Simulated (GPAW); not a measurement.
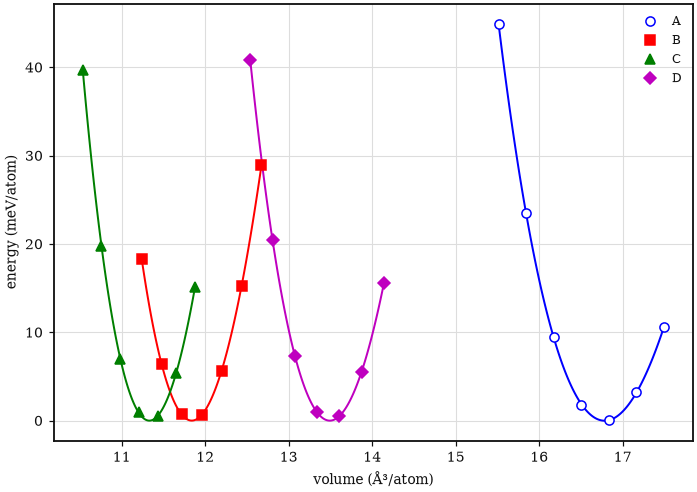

The picture above shows the energy against volume, with one curve for each compound, for AlCo, AlNi, MnAu and TiNi (all in space group Pm-3m (No. 221)). The labels are replaced by letters.

Method: PAW DFT in plane waves, on a grid or in atomic orbitals, collinear spins; energies at scaled volumes of the given cell, shape and fractions fixed, counted from the fit's minimum, third-order Birch-Murnaghan fit (GPAW 26.7.0). Level: r2SCAN, collinear spin.

```csv
setting,value
occupations,Fermi–Dirac
smearing width,0.05 eV
potentials,GPAW PAW data sets (gpaw data 1.2.1)
wave cutoff,600 eV
```

**Which letter stands for which compound?**

A: MnAu; B: AlNi; C: AlCo; D: TiNi.

Limits of the calculation: the fit and the printed pressures may not fully agree, or the minimum may lie near the end of the range; nickel data set pressure off other codes (AlNi, TiNi); spin-orbit coupling left out, heavy elements (MnAu).

Timing: 4 timed runs behind this (r2SCAN equation of state; inputs of 2 atoms) took 8.9 to 20 min of wall time each, on one thread of Arm Neoverse V2. The hosts were shared, so the times are rough.
